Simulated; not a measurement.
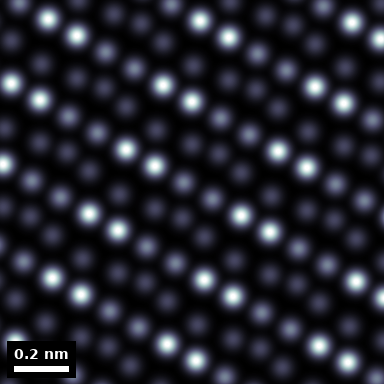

An image along [101] of one of the structures below (computed or model cells, partly hypothetical, each in its standard cell). Simulated incoherent Z contrast: every atom adds Z^1.7 spread by a probe of 0.52 Å full width; channelling and multiple scattering are left out. The display is stretched by a gamma of 0.65; percentages refer to the linear signal.

A. Fe
Space group Fm-3m (No. 225). a = 3.495 Å, b = 3.495 Å, c = 3.495 Å, α = 90.00°, β = 90.00°, γ = 90.00°
```
atom  site  symmetry       x       y       z
  Fe    4a      m-3m  0.0000  0.0000  0.0000
```

B. MnS
Space group Fm-3m (No. 225). a = 5.224 Å, b = 5.224 Å, c = 5.224 Å, α = 90.00°, β = 90.00°, γ = 90.00°
| atom | site | symmetry | x | y | z |
| --- | --- | --- | --- | --- | --- |
| Mn | 4a | m-3m | 0.0000 | 0.0000 | 0.0000 |
| S | 4b | m-3m | 0.5000 | 0.0000 | 0.0000 |

C. FeAgS2
Space group I-42d (No. 122). a = 5.437 Å, b = 5.437 Å, c = 10.848 Å, α = 90.00°, β = 90.00°, γ = 90.00°
```
atom  site  symmetry       x       y       z
  Ag    4a      -4..  0.0000  0.0000  0.0000
  Fe    4b      -4..  0.5000  0.5000  0.0000
   S    8d       .2.  0.2857  0.2500  0.1250
```

Q: Which of them gives this image?

C, FeAgS2. Along [101] the projected cells are A 2.14 × 2.14 Å, 109°; B 3.20 × 3.20 Å, 109°; C 2.72 × 4.86 Å, 90°. The image repeats as C does, and its brightest columns are Ag.

Structure C: a calculation's starting geometry.

Time and hardware: 3 timed runs behind this (inputs of 2 to 8 atoms) took 0.9 to 46 s of wall time each, on 2 threads (processor not recorded). The program was a development build.
